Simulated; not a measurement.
**A series of single points on PbS**

System: PbS (Pm-3m, 2 atoms in the cell).
Method: Kohn-Sham DFT of a periodic cell, PBE, built-in PAW, no spin polarisation.

The 6 runs differ only in the geometry, by an even scaling of the cell at fixed fractional positions. The structure derives from a Materials Project entry.

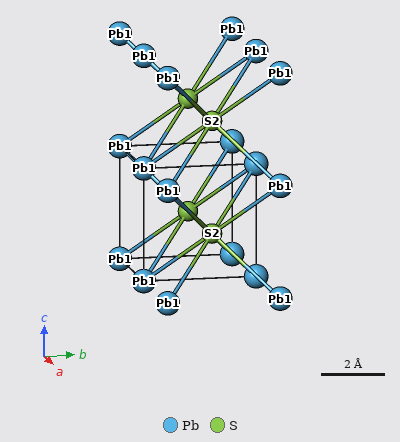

Figure 1. The structure of run 4 (ball-and-stick view of the cell of the calculation, repeated 2 × 1 × 2, seen slightly off an axis; atoms are numbered from 1 in the order of the input).

**Input of run 4**
```yaml
crystal:
  lattice:
    - [3.6778561224, 0.0, 0.0]
    - [0.0, 3.6778561224, 0.0]
    - [0.0, 0.0, 3.6778561224]
  atoms:
    - { symbol: Pb, position: [0.0, 0.0, 0.0] }
    - { symbol: S, position: [0.5, 0.5, 0.5] }
hamiltonian:
  xc: pbe
  pseudopotentials: { kind: paw }
kpoints:
  mp_grid: { grid: [7, 7, 7] }
scf:
  occupations: { method: fermi_dirac, width: 0.05 }
output:
  forces: true
  stress: true
  eigenvalues: true
```

Command:
```bash
dft run input.yaml --threads 2 --pin off --max-ram 5120MiB --backend cpu --events-out ev --progress --plain --runs-dir out
```

Lattice vectors (Å) and fractional positions of run 4:
```
   3.677856    0.000000    0.000000
   0.000000    3.677856    0.000000
   0.000000    0.000000    3.677856
Pb  0.000000  0.000000  0.000000
S   0.500000  0.500000  0.500000
```

Run 2 differs from it as follows:
```diff
-    - [3.6778561224, 0.0, 0.0]
-    - [0.0, 3.6778561224, 0.0]
-    - [0.0, 0.0, 3.6778561224]
+    - [3.6291370598, 0.0, 0.0]
+    - [0.0, 3.6291370598, 0.0]
+    - [0.0, 0.0, 3.6291370598]
```

**Results, with one run withheld**

```csv
run,volume per atom (Å³),"free energy per atom, from the lowest run given (meV)",pressure (GPa),gap on the mesh (eV)
1,22.924,15.27,3.53,0.00
2,23.899,?,?,?
3,24.387,0.00,−0.02,0.12
4,24.874,1.63,−1.03,0.16
5,25.362,6.20,−1.96,0.20
6,25.850,13.50,−2.82,0.24
```

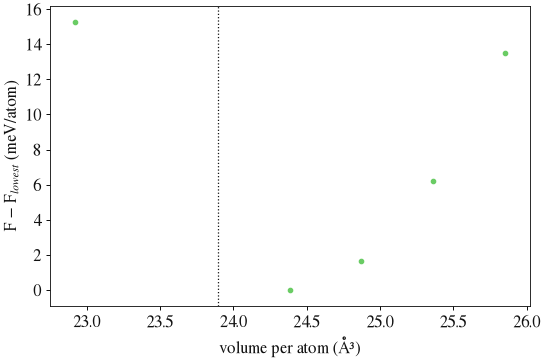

Figure 2. Free energy per atom of the runs given; the dotted line marks run 2.

What should run 2 give?

A cubic polynomial in V^(−2/3) (the Birch–Murnaghan form), fitted to the 5 runs given, misses them by under 0.01 meV per atom. With x = V^(−2/3) − 0.11808 Å⁻², it reads F = 0.48441 − 1112.2 x + 6.4067e+05 x² − 2.847e+06 x³ (meV per atom). At run 2 it gives 1.56 meV per atom, and the run itself gives 1.56. The slope of the fit gives a pressure −dF/dV of 1.06 GPa there, and the run prints 1.06 GPa. The fit has its minimum at 24.375 Å³ per atom, where V d²F/dV² gives 52.4 GPa: the bulk modulus at this level, since symmetry fixes the shape and the positions. The gap on the mesh goes, without turning, from 0.00 eV in run 1 to 0.24 eV in run 6; run 2 has 0.07 eV. These are gaps of this functional on this mesh, which can miss the band edges; they aren't the measured gap.

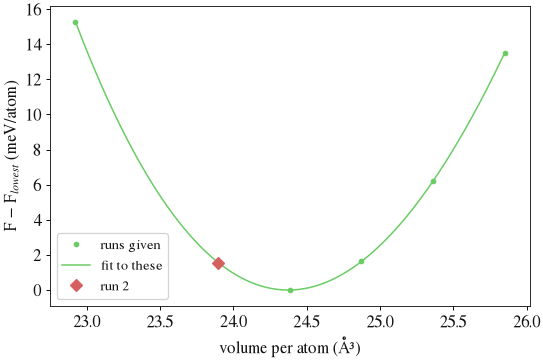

Figure 3. The fit and the withheld run.

**Output, shortened to warnings, some set-up lines, iterations and results (run 2)**
```
Basis set: ecut = 420 eV, 925 PW (Γ), exchange–correlation on 50×50×50 points (8 copies of the dense FFT grid, shifted against one another)
Symmetry: 48 space group operations
k-points: 20 of 343
Initial density: superposition of atomic densities (neutral atoms: chi_scale 0, normalization atom), corrected by the library's trained network
[...]
SCF iter   1: F=—  HF=-12809.056620 eV  |F-HF|=—  |Δ(HF+E_count)|=         —  Δρ=1.39e-3  dr2=1.40e-3  ethr=1.77e-3  ⟨swp⟩=6.4  Hψ=1690  notcnv=0
SCF iter   2: F=—  HF=-12809.055512 eV  |F-HF|=—  |Δ(HF+E_count)|=   1.11e-3  Δρ=7.55e-4  dr2=4.29e-4  ethr=7.00e-6  ⟨swp⟩=2.9  Hψ=657  notcnv=0
SCF iter   3: F=—  HF=-12809.055516 eV  |F-HF|=—  |Δ(HF+E_count)|=   3.75e-6  Δρ=3.96e-4  dr2=7.93e-5  ethr=2.14e-6  ⟨swp⟩=2.4  Hψ=463  notcnv=0
SCF iter   4: F=—  HF=-12809.055347 eV  |F-HF|=—  |Δ(HF+E_count)|=   1.69e-4  Δρ=1.65e-4  dr2=1.72e-5  ethr=3.96e-7  ⟨swp⟩=2.0  Hψ=459  notcnv=0
SCF iter   5: F=—  HF=-12809.055342 eV  |F-HF|=—  |Δ(HF+E_count)|=   5.00e-6  Δρ=2.20e-5  dr2=2.97e-7  ethr=8.62e-8  ⟨swp⟩=2.7  Hψ=493  notcnv=0
SCF iter   6: F=-12809.055342 eV  HF=-12809.055342 eV  |F-HF|=5.73e-9  |Δ(HF+E_count)|=   8.57e-8  Δρ=3.44e-6  dr2=6.49e-9  ethr=5.00e-10  ⟨swp⟩=5.5  Hψ=1253  notcnv=0
SCF 1 converged in 6 iterations: F = -12809.055342 eV  dr2 = 6.49e-9
SCF converged after 6 iterations
Free energy (F): -12809.055342 eV
Harris-Foulkes:  -12809.055342 eV  (|F-HF|=5.73e-9)
Internal energy: -12809.046496 eV  (E = F + TS)
E sigma→0 (E₀):  -12809.050919 eV
Entropy (-TS):   -0.008846 eV (-4.423 meV/atom)
Fermi energy:    9.144606 eV
--- Per-component energies (eV) ---
  E_band       = -34.600262
  E_kinetic    = 392.949029
  E_local      = -1120.953899  (includes V_loc(G=0)·N_el)
  E_nonlocal   = 378.601341
  E_hartree    = 435.256791
  E_xc         = -318.255353
  E_vxc        = -220.182627  (∫ρ·V_xc dr)
  E_paw        = -11003.459755  (= ΣΔE_a)
  E_vpaw       = -335.525390  (= ΣTr[D̂ρ^β])
  E_aug_tail   = 0.000050  (compensation charges beyond the density's cutoff)
  E_ewald      = -1573.184700
  E_smearing   = -0.008846  (= −TS)
  E_closure    = 0.000000  (closes the sum)
  Σ components = -12809.055342   (vs F -12809.055342, Δ=0.00e0)
--- Forces (eV/Å), atoms counted from 1 ---
  atom   1  Pb    -0.00000000     0.00000000     0.00000000
  atom   2  S     -0.00000000     0.00000000    -0.00000000
  max |Σ_I F_I| component: 2.63e-30 eV/Å
--- Stress (GPa, compression-positive) ---
        1.058953      -0.000000       0.000000
        0.000000       1.058953       0.000000
        0.000000       0.000000       1.058953
  P = ⅓ Tr σ = 1.0590 GPa (10.590 kbar)
```

Notes: Spin–orbit coupling is left out, which matters for Pb.

Run times: 6 timed runs behind this (PBE single point; inputs of 2 atoms) needed 0.55 to 0.64 s of wall time each (median 0.63 s), on 2 threads of Arm Neoverse V1. The hosts were shared, and the program was a development build.
